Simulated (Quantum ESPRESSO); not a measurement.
**Electronic-structure run of TiFe (part 1 of 3)**

- system: TiFe (Pm-3m, 2 atoms in the cell)
- method: Kohn-Sham DFT of a periodic cell, PBEsol, GBRV 1.5 PBEsol, spin-polarised (Quantum ESPRESSO 7.5)

The structure derives from an entry of the Crystallography Open Database.

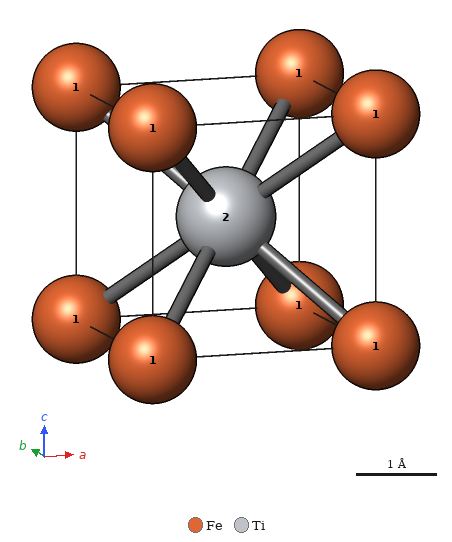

*The input geometry (ball-and-stick view of the cell of the calculation, seen slightly off an axis; atoms are numbered from 1 in the order of the input). An atom can appear more than once, as a periodic image.*

Near neighbours in the periodic cell (some may lie outside the picture): Fe has 8 Ti at 2.58 Å; Ti has 8 Fe at 2.58 Å.

### Summary

```csv
quantity,value
outcome,converged
space group (tolerance 0.01 Å),Pm-3m (221)
electrons treated,28
free energy,−5026.0337 eV
Fermi energy,16.697 eV
gap on the k-point mesh,none (metallic)
net moment of the cell,0.00 μB
integrated absolute moment,0.00 μB
pressure,−11.29 GPa
largest force (length of the vector),under 0.001 eV/Å
hardware,"2 threads of Arm Neoverse V2, 24 GiB of memory available, shared host"
wall time,64 s (CPU time 2.1 min)
peak memory,0.24 GiB
```

### Notes

Notes on the run: negative rho. The cell is under a tension of 11.3 GPa at this level, so it is not at its volume of zero pressure.

### Input
```
&CONTROL
  calculation = 'scf'
  prefix = 'pwscf'
  outdir = './tmp'
  pseudo_dir = './pseudo'
  tprnfor = .true.
  tstress = .true.
  disk_io = 'low'
/
&SYSTEM
  ibrav = 0
  nat = 2
  ntyp = 2
  ecutwfc = 56
  ecutrho = 448
  nbnd = 24
  occupations = 'smearing'
  smearing = 'fd'
  degauss = 0.00367493
  nspin = 2
  starting_magnetization(1) = 0.1875
  starting_magnetization(2) = 0.0833
/
&ELECTRONS
  conv_thr = 4d-10
  electron_maxstep = 120
  mixing_beta = 0.3
/
ATOMIC_SPECIES
Fe    55.8450 fe_pbesol_v1.5.uspp.F.UPF
Ti    47.8670 ti_pbesol_v1.4.uspp.F.UPF
CELL_PARAMETERS angstrom
   2.9760000000    0.0000000000    0.0000000000
   0.0000000000    2.9760000000    0.0000000000
   0.0000000000    0.0000000000    2.9760000000
ATOMIC_POSITIONS crystal
Fe     0.0000000000    0.0000000000    0.0000000000
Ti     0.5000000000    0.5000000000    0.5000000000
K_POINTS automatic
9 9 9 0 0 0
```

### File bands.in
```
&CONTROL
  calculation = 'bands'
  prefix = 'pwscf'
  outdir = './tmp'
  pseudo_dir = './pseudo'
  disk_io = 'low'
  verbosity = 'high'
/
&SYSTEM
  ibrav = 0
  nat = 2
  ntyp = 2
  ecutwfc = 56
  ecutrho = 448
  nbnd = 24
  occupations = 'smearing'
  smearing = 'fd'
  degauss = 0.00367493
  nspin = 2
  starting_magnetization(1) = 0.1875
  starting_magnetization(2) = 0.0833
/
&ELECTRONS
  conv_thr = 1d-08
  electron_maxstep = 120
  mixing_beta = 0.3
  diago_full_acc = .true.
  startingwfc = 'random'
/
ATOMIC_SPECIES
Fe    55.8450 fe_pbesol_v1.5.uspp.F.UPF
Ti    47.8670 ti_pbesol_v1.4.uspp.F.UPF
CELL_PARAMETERS angstrom
   2.9760000000    0.0000000000    0.0000000000
   0.0000000000    2.9760000000    0.0000000000
   0.0000000000    0.0000000000    2.9760000000
ATOMIC_POSITIONS crystal
Fe     0.0000000000    0.0000000000    0.0000000000
Ti     0.5000000000    0.5000000000    0.5000000000
K_POINTS crystal
60
 0.0000000000  0.0000000000  0.0000000000 1
 0.0000000000  0.0714285714  0.0000000000 1
 0.0000000000  0.1428571429  0.0000000000 1
 0.0000000000  0.2142857143  0.0000000000 1
 0.0000000000  0.2857142857  0.0000000000 1
 0.0000000000  0.3571428571  0.0000000000 1
 0.0000000000  0.4285714286  0.0000000000 1
 0.0000000000  0.5000000000  0.0000000000 1
 0.0714285714  0.5000000000  0.0000000000 1
 0.1428571429  0.5000000000  0.0000000000 1
 0.2142857143  0.5000000000  0.0000000000 1
 0.2857142857  0.5000000000  0.0000000000 1
 0.3571428571  0.5000000000  0.0000000000 1
 0.4285714286  0.5000000000  0.0000000000 1
 0.5000000000  0.5000000000  0.0000000000 1
 0.4545454545  0.4545454545  0.0000000000 1
 0.4090909091  0.4090909091  0.0000000000 1
 0.3636363636  0.3636363636  0.0000000000 1
 0.3181818182  0.3181818182  0.0000000000 1
 0.2727272727  0.2727272727  0.0000000000 1
 0.2272727273  0.2272727273  0.0000000000 1
 0.1818181818  0.1818181818  0.0000000000 1
 0.1363636364  0.1363636364  0.0000000000 1
 0.0909090909  0.0909090909  0.0000000000 1
 0.0454545455  0.0454545455  0.0000000000 1
 0.0000000000  0.0000000000  0.0000000000 1
 0.0357142857  0.0357142857  0.0357142857 1
 0.0714285714  0.0714285714  0.0714285714 1
 0.1071428571  0.1071428571  0.1071428571 1
 0.1428571429  0.1428571429  0.1428571429 1
 0.1785714286  0.1785714286  0.1785714286 1
 0.2142857143  0.2142857143  0.2142857143 1
 0.2500000000  0.2500000000  0.2500000000 1
 0.2857142857  0.2857142857  0.2857142857 1
 0.3214285714  0.3214285714  0.3214285714 1
 0.3571428571  0.3571428571  0.3571428571 1
 0.3928571429  0.3928571429  0.3928571429 1
 0.4285714286  0.4285714286  0.4285714286 1
 0.4642857143  0.4642857143  0.4642857143 1
 0.5000000000  0.5000000000  0.5000000000 1
 0.4545454545  0.5000000000  0.4545454545 1
 0.4090909091  0.5000000000  0.4090909091 1
 0.3636363636  0.5000000000  0.3636363636 1
 0.3181818182  0.5000000000  0.3181818182 1
 0.2727272727  0.5000000000  0.2727272727 1
 0.2272727273  0.5000000000  0.2272727273 1
 0.1818181818  0.5000000000  0.1818181818 1
 0.1363636364  0.5000000000  0.1363636364 1
 0.0909090909  0.5000000000  0.0909090909 1
 0.0454545455  0.5000000000  0.0454545455 1
 0.0000000000  0.5000000000  0.0000000000 1
 0.5000000000  0.5000000000  0.0000000000 1
 0.5000000000  0.5000000000  0.0625000000 1
 0.5000000000  0.5000000000  0.1250000000 1
 0.5000000000  0.5000000000  0.1875000000 1
 0.5000000000  0.5000000000  0.2500000000 1
 0.5000000000  0.5000000000  0.3125000000 1
 0.5000000000  0.5000000000  0.3750000000 1
 0.5000000000  0.5000000000  0.4375000000 1
 0.5000000000  0.5000000000  0.5000000000 1
```

Run as:
```bash
OMP_NUM_THREADS=1 mpirun -n 2 pw.x -nk 2 -in pw.in > pw.out
OMP_NUM_THREADS=1 mpirun -n 2 pw.x -nk 2 -in bands.in > bands.out
```

### The program's output
```
This program is part of the open-source Quantum ESPRESSO suite
     for quantum simulation of materials; please cite
         "P. Giannozzi et al., J. Phys.:Condens. Matter 21 395502 (2009);
         "P. Giannozzi et al., J. Phys.:Condens. Matter 29 465901 (2017);
         "P. Giannozzi et al., J. Chem. Phys. 152 154105 (2020);
          URL
     in publications or presentations arising from this work. More details at

     Message from routine setup:
     using ibrav=0 with symmetry is DISCOURAGED, use correct ibrav instead

     K-points division:     npool     =       2
     Subspace diagonalization in iterative solution of the eigenvalue problem:
     a serial algorithm will be used

     G-vector sticks info
     --------------------
     sticks:   dense  smooth     PW     G-vecs:    dense   smooth      PW
     Sum        1117     561    177                28425    10059    1743

     Using Slab Decomposition

     bravais-lattice index     =            0
     lattice parameter (alat)  =       5.6238  a.u.
     unit-cell volume          =     177.8670 (a.u.)^3
     number of atoms/cell      =            2
     number of atomic types    =            2
     number of electrons       =        28.00
     number of Kohn-Sham states=           24
     kinetic-energy cutoff     =      56.0000  Ry
     charge density cutoff     =     448.0000  Ry
     scf convergence threshold =      4.0E-10
     mixing beta               =       0.3000
     number of iterations used =            8  plain     mixing
     Exchange-correlation= SLA  PW   PSX  PSC
                           (   1   4  10   8   0   0   0)

     celldm(1)=   5.623825  celldm(2)=   0.000000  celldm(3)=   0.000000
     celldm(4)=   0.000000  celldm(5)=   0.000000  celldm(6)=   0.000000

     crystal axes: (cart. coord. in units of alat)
               a(1) = (   1.000000   0.000000   0.000000 )
               a(2) = (   0.000000   1.000000   0.000000 )
               a(3) = (   0.000000   0.000000   1.000000 )

     reciprocal axes: (cart. coord. in units 2 pi/alat)
               b(1) = (  1.000000  0.000000  0.000000 )
               b(2) = (  0.000000  1.000000  0.000000 )
               b(3) = (  0.000000  0.000000  1.000000 )

     PseudoPot. # 1 for Fe read from file:
     fe_pbesol_v1.5.uspp.F.UPF
     Pseudo is Ultrasoft + core correction, Zval = 16.0
     Generated by new atomic code, or converted to UPF format
     Using radial grid of  861 points,  6 beta functions with:
                l(1) =   0
                l(2) =   0
                l(3) =   1
                l(4) =   1
                l(5) =   2
                l(6) =   2
     Q(r) pseudized with  8 coefficients,  rinner =    1.000   1.000   1.000
                                                       1.000   1.000

     PseudoPot. # 2 for Ti read from file:
     ti_pbesol_v1.4.uspp.F.UPF
     Pseudo is Ultrasoft + core correction, Zval = 12.0
     Generated by new atomic code, or converted to UPF format
     Using radial grid of  851 points,  6 beta functions with:
                l(1) =   0
                l(2) =   0
                l(3) =   1
                l(4) =   1
                l(5) =   2
                l(6) =   2
     Q(r) pseudized with  6 coefficients,  rinner =    1.000   1.000   1.000
                                                       1.000   1.000

     atomic species   valence    mass     pseudopotential
     Fe               16.00    55.84500     Fe( 1.00)
     Ti               12.00    47.86700     Ti( 1.00)

     Starting magnetic structure
     atomic species   magnetization
     Fe              0.188
     Ti              0.083

     48 Sym. Ops., with inversion, found

   Cartesian axes

     site n.     atom                  positions (alat units)
         1        Fe     tau(   1) = (   0.0000000   0.0000000   0.0000000  )
         2        Ti     tau(   2) = (   0.5000000   0.5000000   0.5000000  )

     number of k points=    35  Fermi-Dirac smearing, width (Ry)=  0.0037
                       cart. coord. in units 2pi/alat
        k(    1) = (   0.0000000   0.0000000   0.0000000), wk =   0.0013717
        k(    2) = (   0.0000000   0.0000000   0.1111111), wk =   0.0082305
        k(    3) = (   0.0000000   0.0000000   0.2222222), wk =   0.0082305
        k(    4) = (   0.0000000   0.0000000   0.3333333), wk =   0.0082305
        k(    5) = (   0.0000000   0.0000000   0.4444444), wk =   0.0082305
        k(    6) = (   0.0000000   0.1111111   0.1111111), wk =   0.0164609
        k(    7) = (   0.0000000   0.1111111   0.2222222), wk =   0.0329218
        k(    8) = (   0.0000000   0.1111111   0.3333333), wk =   0.0329218
        k(    9) = (   0.0000000   0.1111111   0.4444444), wk =   0.0329218
        k(   10) = (   0.0000000   0.2222222   0.2222222), wk =   0.0164609
        k(   11) = (   0.0000000   0.2222222   0.3333333), wk =   0.0329218
        k(   12) = (   0.0000000   0.2222222   0.4444444), wk =   0.0329218
        k(   13) = (   0.0000000   0.3333333   0.3333333), wk =   0.0164609
        k(   14) = (   0.0000000   0.3333333   0.4444444), wk =   0.0329218
        k(   15) = (   0.0000000   0.4444444   0.4444444), wk =   0.0164609
        k(   16) = (   0.1111111   0.1111111   0.1111111), wk =   0.0109739
        k(   17) = (   0.1111111   0.1111111   0.2222222), wk =   0.0329218
        k(   18) = (   0.1111111   0.1111111   0.3333333), wk =   0.0329218
        k(   19) = (   0.1111111   0.1111111   0.4444444), wk =   0.0329218
        k(   20) = (   0.1111111   0.2222222   0.2222222), wk =   0.0329218
        k(   21) = (   0.1111111   0.2222222   0.3333333), wk =   0.0658436
        k(   22) = (   0.1111111   0.2222222   0.4444444), wk =   0.0658436
        k(   23) = (   0.1111111   0.3333333   0.3333333), wk =   0.0329218
        k(   24) = (   0.1111111   0.3333333   0.4444444), wk =   0.0658436
        k(   25) = (   0.1111111   0.4444444   0.4444444), wk =   0.0329218
        k(   26) = (   0.2222222   0.2222222   0.2222222), wk =   0.0109739
        k(   27) = (   0.2222222   0.2222222   0.3333333), wk =   0.0329218
        k(   28) = (   0.2222222   0.2222222   0.4444444), wk =   0.0329218
        k(   29) = (   0.2222222   0.3333333   0.3333333), wk =   0.0329218
        k(   30) = (   0.2222222   0.3333333   0.4444444), wk =   0.0658436
        k(   31) = (   0.2222222   0.4444444   0.4444444), wk =   0.0329218
        k(   32) = (   0.3333333   0.3333333   0.3333333), wk =   0.0109739
        k(   33) = (   0.3333333   0.3333333   0.4444444), wk =   0.0329218
        k(   34) = (   0.3333333   0.4444444   0.4444444), wk =   0.0329218
        k(   35) = (   0.4444444   0.4444444   0.4444444), wk =   0.0109739

     Dense  grid:    28425 G-vectors     FFT dimensions: (  40,  40,  40)

     Smooth grid:    10059 G-vectors     FFT dimensions: (  27,  27,  27)

     Check: negative core charge=   -0.000026
     Generating pointlists ...
     new r_m :   0.3572 (alat units)  2.0090 (a.u.) for type    1
     new r_m :   0.3572 (alat units)  2.0090 (a.u.) for type    2

     Initial potential from superposition of free atoms

     starting charge      26.0000, renormalised to      28.0000

     negative rho (up, down):  5.503E-04 4.692E-04
     Starting wfcs are   23 randomized atomic wfcs +    1 random wfcs

     Self-consistent Calculation

     iteration #  1     ecut=    56.00 Ry     beta= 0.30
     Davidson diagonalization with overlap
     ethr =  1.00E-02,  avg # of iterations =  4.4

     negative rho (up, down):  2.489E-04 2.124E-04

     total energy              =    -364.32804011 Ry
     estimated scf accuracy    <      14.40464444 Ry

     total magnetization       =     0.45 Bohr mag/cell
     absolute magnetization    =     0.62 Bohr mag/cell

     iteration #  2     ecut=    56.00 Ry     beta= 0.30
     Davidson diagonalization with overlap
     ethr =  1.00E-02,  avg # of iterations =  3.0

     negative rho (up, down):  2.711E-04 2.392E-04

     total energy              =    -368.93286894 Ry
     estimated scf accuracy    <      19.71496430 Ry

     total magnetization       =     0.12 Bohr mag/cell
     absolute magnetization    =     0.16 Bohr mag/cell

     iteration #  3     ecut=    56.00 Ry     beta= 0.30
     Davidson diagonalization with overlap
     ethr =  1.00E-02,  avg # of iterations =  2.0

     negative rho (up, down):  2.748E-04 2.415E-04

     total energy              =    -369.73183599 Ry
     estimated scf accuracy    <       3.47497340 Ry

     total magnetization       =     0.35 Bohr mag/cell
     absolute magnetization    =     0.74 Bohr mag/cell

     iteration #  4     ecut=    56.00 Ry     beta= 0.30
     Davidson diagonalization with overlap
     ethr =  1.00E-02,  avg # of iterations =  1.0

     negative rho (up, down):  5.997E-04 4.170E-04

     total energy              =    -370.07889760 Ry
     estimated scf accuracy    <       2.87894416 Ry

     total magnetization       =     0.38 Bohr mag/cell
     absolute magnetization    =     0.81 Bohr mag/cell

     iteration #  5     ecut=    56.00 Ry     beta= 0.30
     Davidson diagonalization with overlap
     ethr =  1.00E-02,  avg # of iterations =  2.0

     negative rho (up, down):  7.672E-04 5.912E-04

     total energy              =    -368.52843489 Ry
     estimated scf accuracy    <      10.76252865 Ry

     total magnetization       =     0.10 Bohr mag/cell
     absolute magnetization    =     0.26 Bohr mag/cell

     iteration #  6     ecut=    56.00 Ry     beta= 0.30
     Davidson diagonalization with overlap
     ethr =  1.00E-02,  avg # of iterations =  1.2

     negative rho (up, down):  8.957E-04 7.394E-04

     total energy              =    -369.95487603 Ry
     estimated scf accuracy    <       4.55951491 Ry

     total magnetization       =     0.52 Bohr mag/cell
     absolute magnetization    =     1.67 Bohr mag/cell

     iteration #  7     ecut=    56.00 Ry     beta= 0.30
     Davidson diagonalization with overlap
     ethr =  1.00E-02,  avg # of iterations =  1.0

     negative rho (up, down):  9.339E-04 6.440E-04

     total energy              =    -370.24690137 Ry
     estimated scf accuracy    <      17.18835349 Ry

     total magnetization       =     0.24 Bohr mag/cell
     absolute magnetization    =     1.00 Bohr mag/cell

     iteration #  8     ecut=    56.00 Ry     beta= 0.30
     Davidson diagonalization with overlap
     ethr =  1.00E-02,  avg # of iterations =  1.0

     negative rho (up, down):  1.007E-03 2.290E-04

     total energy              =    -369.58330021 Ry
     estimated scf accuracy    <      20.23076280 Ry

     total magnetization       =     0.12 Bohr mag/cell
     absolute magnetization    =     0.86 Bohr mag/cell

     iteration #  9     ecut=    56.00 Ry     beta= 0.30
     Davidson diagonalization with overlap
     ethr =  1.00E-02,  avg # of iterations =  1.0

     negative rho (up, down):  1.106E-03 1.674E-04

     total energy              =    -369.25765937 Ry
     estimated scf accuracy    <       7.60711900 Ry

     total magnetization       =     0.16 Bohr mag/cell
     absolute magnetization    =     1.92 Bohr mag/cell

     iteration # 10     ecut=    56.00 Ry     beta= 0.30
     Davidson diagonalization with overlap
     ethr =  1.00E-02,  avg # of iterations =  1.0

     negative rho (up, down):  9.301E-04 1.706E-04

     total energy              =    -369.34495184 Ry
     estimated scf accuracy    <       0.59201400 Ry

     total magnetization       =     0.25 Bohr mag/cell
     absolute magnetization    =     2.03 Bohr mag/cell

     iteration # 11     ecut=    56.00 Ry     beta= 0.30
     Davidson diagonalization with overlap
     ethr =  2.11E-03,  avg # of iterations =  1.1

     negative rho (up, down):  9.106E-04 1.810E-04

     total energy              =    -369.38420668 Ry
     estimated scf accuracy    <       0.11094780 Ry

     total magnetization       =     0.19 Bohr mag/cell
     absolute magnetization    =     1.59 Bohr mag/cell
```
